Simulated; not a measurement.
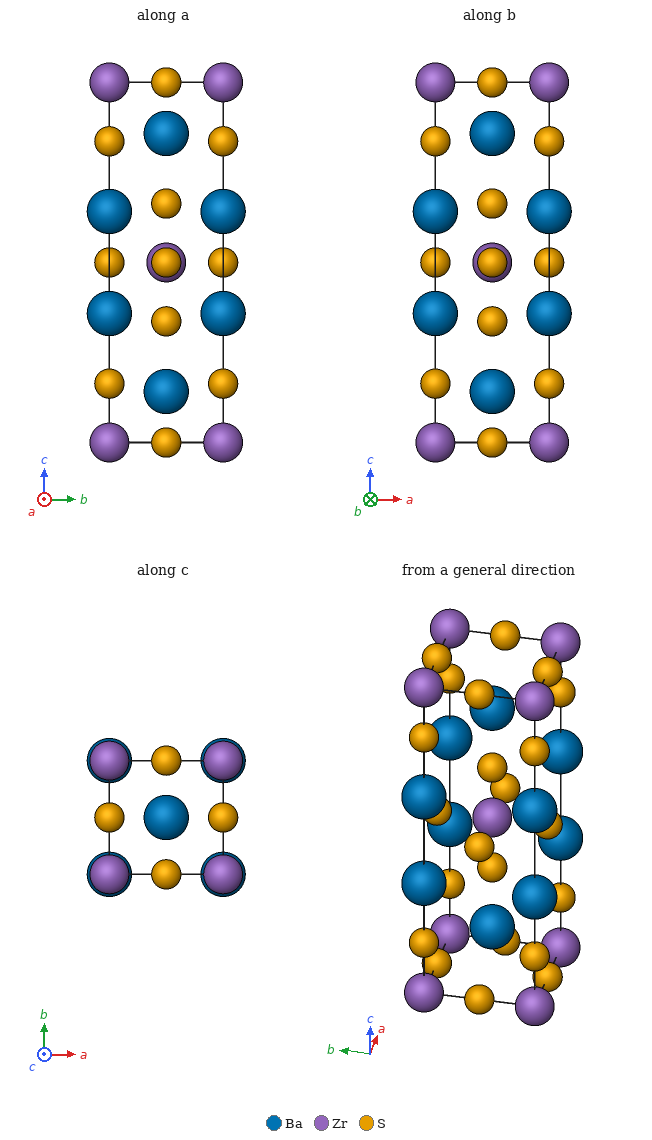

The figure gives a spheres-only picture of the atoms, viewed along the a axis, along the b axis, along the c axis and from a general direction. Atoms at the boundary of the conventional unit cell (the box) are drawn once for each face, edge or corner they touch.

Unit-cell dimensions: a = 4.993 Å, b = 4.993 Å, c = 15.809 Å, α = 90.00°, β = 90.00°, γ = 90.00°.

Q: What is the chemical formula?

A: Ba2ZrS4. The cell holds 4 Ba, 2 Zr, 8 S, counting shared atoms by their share.

Q: What kind of lattice is this?

A: Body-centred tetragonal.

Q: Determine the space group.

A: I4/mmm (No. 139), with Ba on 4e, Zr on 2a, S on 4c and S on 4e.

Q: To which structure type does it belong?

A: K₂NiF₄ type.

Starting structure: a structure listed in the Materials Project. Earlier steps of the study may have refined or changed the cell and positions. It went into a calculation with the program.

The r2SCAN single point behind this (7 atoms in its input) took 2.4 min of wall time on 2 threads of Arm Neoverse V2, with a peak memory of 1.6 GiB. The host was shared, so the time is rough. The program was a development build.
